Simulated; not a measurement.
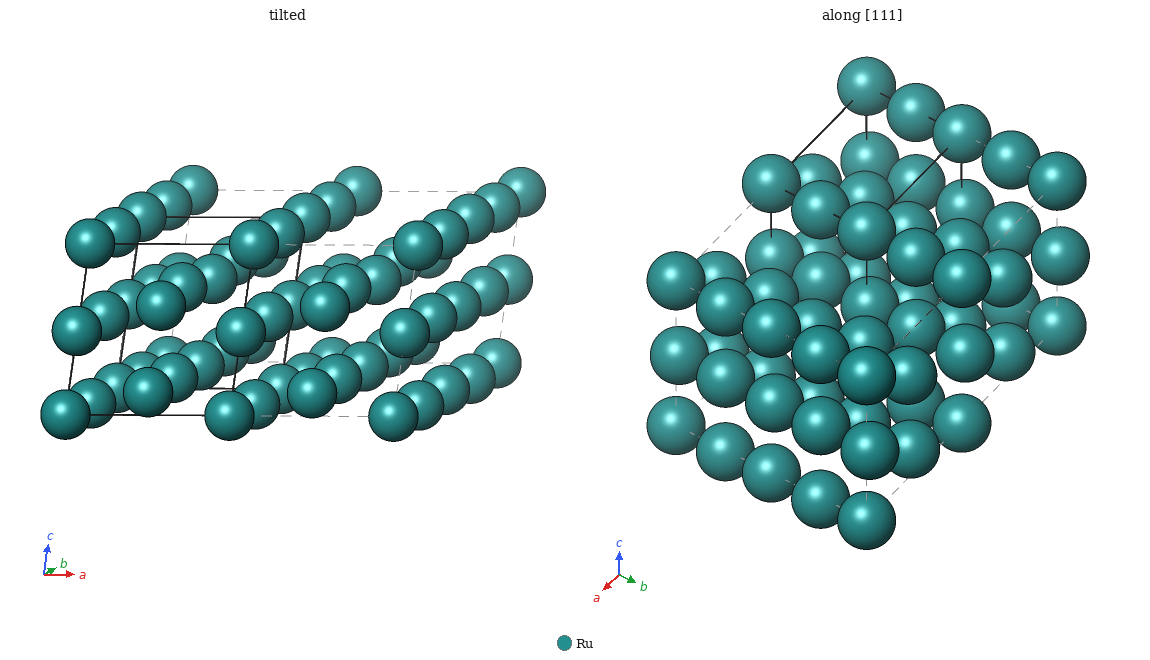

Structure drawing (spheres-only), viewed slightly off an axis and along [111]. The unit cell (solid box) is repeated to 2×2×1 cells. Cell: a = 5.240 Å, b = 5.275 Å, c = 5.613 Å, α = 63.37°, β = 79.34°, γ = 60.38°.

Characterise what is shown.

- The element is ruthenium.
- Symmetry: P1 (translations only).
- It is a distorted form of a primitive hexagonal structure, space group P6_3/mmc (No. 194) within 0.45 Å: hexagonal close-packed (Mg type).
- The cell holds eight atoms.

It goes back to a structure as deposited in the Crystallography Open Database. The cell was then strained or its atoms displaced on purpose. It was set up as input for a calculation with the program.

Time and hardware: the PBE single point behind this was stopped at its time limit after 9.6 min of wall time on 2 threads of virtual AMD Turin (Zen 5). Shared host; development build.
